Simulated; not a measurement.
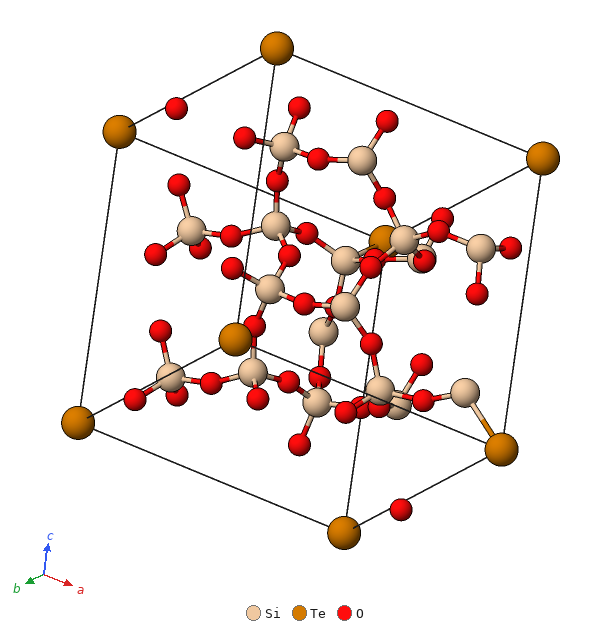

Ball-and-stick drawing of the structure, looking from a general direction. Thin lines show the simulation cell, with boundary atoms drawn in all their periodic places. Cell: a = 9.838 Å, b = 9.838 Å, c = 10.094 Å, α = 104.86°, β = 104.86°, γ = 117.35°.

Characterise what is shown.

Formula: Si$_{16}$TeO$_{31}$. The structure is triclinic, space group P1. In the cell are 16 Si, 1 Te, 31 O, which makes 1 formula unit. Each Te is bonded to two Si in a bent arrangement at about 2.4 Å. O is linked to two Si at about 1.6 Å. The bonds build a three-dimensional framework.

The starting point was a structure listed in the Materials Project, repeated into a supercell with a point defect put in. The atoms were relaxed in a fixed cell with DFT PBE, scalar-relativistic, plane waves, PAW.

Run time: the PBE relaxation behind this (48 atoms in its input) took 7.7 min of wall time on 4 threads of Intel Xeon Platinum 8581C (Emerald Rapids), with a peak memory of 2.8 GiB. The host was shared, and the program was a development build.
